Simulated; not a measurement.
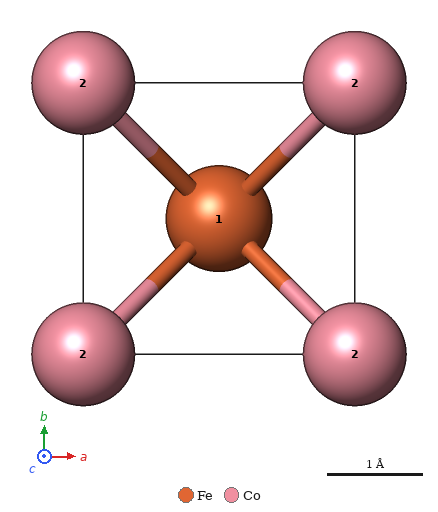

Crystalline FeCo (a generated structure, set up in Pm-3m), before the relaxation. A ball-and-stick model of the cell of the calculation, seen along the c axis.

Case: Sc → Fe on all its sites, cell and atoms relaxed.

These are results of DFT r2SCAN, scalar-relativistic, plane waves, PAW, not measurements.

The input:
```yaml
crystal:
  lattice:
    - [2.857655432, 0.0, 0.0]
    - [0.0, 2.857655432, 0.0]
    - [0.0, 0.0, 2.857655432]
  atoms:
    - { symbol: Fe, position: [0.5, 0.5, 0.5], spin: 3.44 }
    - { symbol: Co, position: [0.0, 0.0, 0.0], spin: 2.16 }
basis:
  ecutwfc: 500
kpoints:
  mp_grid: { grid: [14, 14, 14] }
hamiltonian:
  xc: r2scan
scf:
  occupations: { method: gaussian, width: 0.1 }
output:
  forces: true
  stress: true
  eigenvalues: true
  populations: true
magnetization:
  spin_polarized: true
relax:
  adjacent_minimum: "off"
  f_tol: 0.01
  max_steps: 60
  cell: { stress_tol: 0.1 }
```

Command:
```bash
dft run input.yaml --threads 1 --pin off --max-ram 2560MiB --backend cpu --events-out ev --progress --plain --runs-dir out
```

> Where does the relaxation end?

No atom moves by more than 0.005 Å relative to the cell. The volume changes by −2.0 %, with a = b = c 2.858 → 2.838 Å (−0.7 %). Near-neighbour distances that change, for instance: Fe1–Co2 2.475 → 2.458 Å. The space group stays Pm-3m (No. 221). The energy falls by 5.7 meV per cell of the calculation in 2 accepted moves (3 points after the start). All forces vanish by symmetry, so only the cell relaxes. Pressure: −3.84 GPa at the start and 0.03 GPa at the end. The SCF was repeated once at an unchanged geometry on a basis and grid sized afresh for the cell, which shifted the energy by 0.5 meV per cell of the calculation at most.

Step by step:

```tsv
step	E − E(0), meV/atom	pressure, GPa	volume, Å³/atom	note
0	0.00	-3.84	11.668	
1	-2.64	-1.44	11.519	
2	-3.11	0.05	11.432	
3	-2.86	0.03	11.432	same geometry, new basis
```

Time and hardware: the r2SCAN cell relaxation behind this (2 atoms in its input) took 59 s (wall time) on one thread of virtual AMD Turin (Zen 5), with a peak memory of 0.56 GiB. The host was shared with other jobs. The program was a development build.
